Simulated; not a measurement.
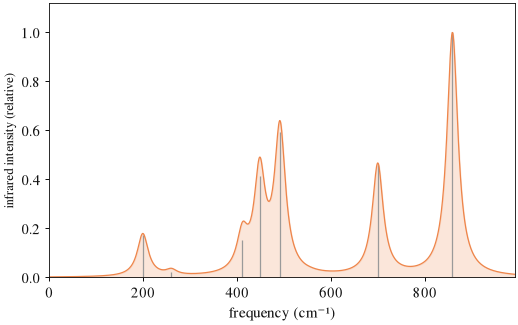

Method: infrared-active and silent optical phonons at the zone centre of an insulator with atoms at rest in the given cell, intensity summed over the level, zero macroscopic field, imaginary frequencies are negative; PAW. Level: PBEsol, no spin polarisation.

- wave cutoff: 420 eV
- k mesh: 8×8×8
- occupations: fixed
- pressure: 0 GPa

Structure:
```cif
data_structure
_symmetry_space_group_name_H-M 'P 1'
_symmetry_Int_Tables_number 1
_cell_length_a 5.9698
_cell_length_b 5.9698
_cell_length_c 5.9698
_cell_angle_alpha 132.472
_cell_angle_beta 132.472
_cell_angle_gamma 69.485
_cell_volume 113.55
loop_
_atom_site_label
_atom_site_type_symbol
_atom_site_fract_x
_atom_site_fract_y
_atom_site_fract_z
_atom_site_occupancy
Li1 Li 0.70059 0.59929 0.48425 1
Li2 Li 0.34929 0.36504 0.39870 1
Li3 Li 0.11504 0.21634 0.51575 1
Li4 Li 0.96634 0.95059 0.60130 1
Li5 Li 0.04941 0.65071 0.01575 1
Li6 Li 0.40071 0.88496 0.10130 1
Li7 Li 0.63496 0.03366 0.98425 1
Li8 Li 0.78366 0.29941 0.89870 1
H1 H 0.25000 0.75000 0.50000 1
H2 H 0.50000 0.50000 0.00000 1
N1 N 0.75000 0.25000 0.50000 1
N2 N 0.00000 0.00000 0.00000 1
```

Infrared spectrum of the zone-centre phonons for Li₄HN, space group I4_1/a (No. 88). Lines are broadened by Lorentzians of 28 cm⁻¹ full width; the spectrum is scaled to its strongest line. These are zero-field (TO) frequencies; inactive modes don't show.

The strongest infrared line is at 858.9 cm⁻¹, followed by 491.7 (59 % of it), 699.9 (46 % of it) and 448.5 (41 % of it).

The PBEsol phonon run behind this needed 3.7 min of wall time on 4 threads of Arm Neoverse V2, with a peak memory of 3.4 GiB. Command: `dft run input.yaml --threads 4 --pin off --max-ram 12288MiB --backend cpu --events-out ev --progress --plain --runs-dir out`. The host was shared, and the program was a development build.
